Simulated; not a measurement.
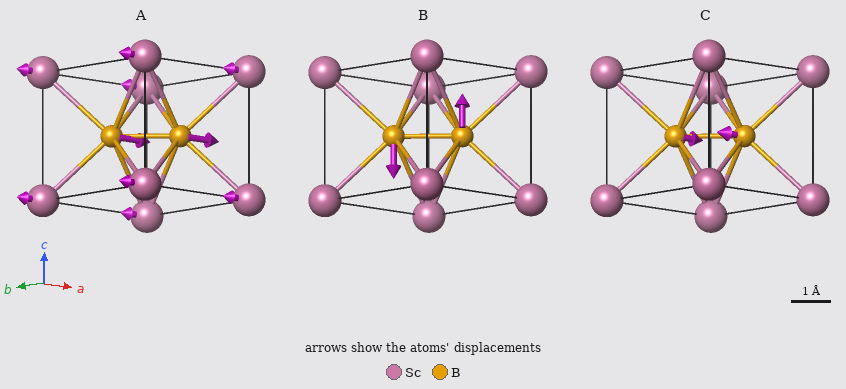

Modes of solid ScB2 at 1.02 times its rest volume, space group P6/mmm (No. 191), at the zone centre (one member of each degenerate set). Displacements are drawn as purple arrows; their common scale and sign are arbitrary. The picture is a ball-and-stick view of the cell of the calculation, seen from a free direction.

Method: DFT LDA, scalar-relativistic, plane waves, PAW.

The frequencies depend somewhat on the k-mesh and the smearing.

### Which are infrared-active and which Raman-active?

A is E₁u, infrared-active by symmetry (420 cm⁻¹). B is B₁g, silent by symmetry (neither infrared- nor Raman-active) (618 cm⁻¹). C is E₂g, Raman-active by symmetry (769 cm⁻¹). The crystal has a centre of inversion, so no mode is both. In a metal the free carriers screen the infrared response.

The LDA phonon run behind this needed 94 s of wall time on one thread of Arm Neoverse V1, with a peak memory of 1.1 GiB. The host was shared with other jobs. The program was a development build.
